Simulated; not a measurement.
System: NaNO₂, space group Imm2 (No. 44).

Starting cell:
```yaml
crystal:
  lattice:
    - [-1.80788, 2.73842, 2.79225]
    - [1.80788, -2.73842, 2.79225]
    - [1.80788, 2.73842, -2.79225]
  atoms:
    - { symbol: Na, position: [0.57341, 0.57341, 0.00000] }
    - { symbol: N, position: [0.11281, 0.11281, 0.00000] }
    - { symbol: O, position: [0.18416, 0.98989, 0.19427] }
    - { symbol: O, position: [0.79562, 0.98989, 0.80573] }
```

Computed with an electronic-structure code: volume and cell lengths of one structure relaxed by several density functionals; plane waves with PAW datasets, Γ-centred k mesh. All runs: no spin polarisation.

```tsv
setting	value
occupations	Gaussian
smearing width	0.02 eV
```

The space group named is that of the starting cell.

Describe the result: the volume by functional. The cases: PBE+D3(BJ); PBEsol; PBE.

PBEsol gives 13.328 Å³/atom, PBE+D3(BJ) 13.337 Å³/atom and PBE 14.061 Å³/atom. The gap on the k mesh, in eV, is 2.476 for PBE+D3(BJ), 2.472 for PBEsol and 2.525 for PBE.

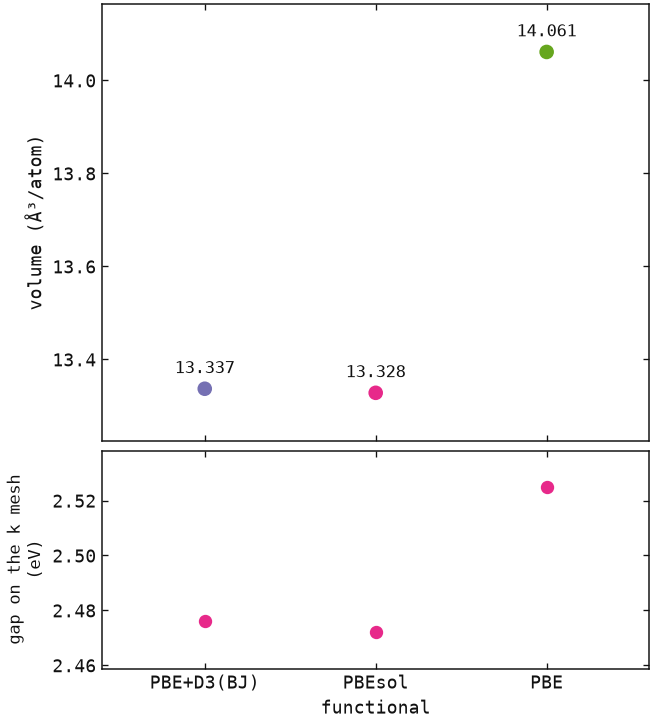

Wall-clock times with 4 atoms in the input, where recorded: PBE cell relaxation, 1.9 min; PBEsol cell relaxation, 2.2 min; PBE+D3(BJ) cell relaxation, 2.3 min. They ran on one thread of Intel Xeon Platinum 8259CL (Skylake/Cascade Lake). This isn't a like-for-like benchmark. The hosts were shared with other jobs. The program was a development build.
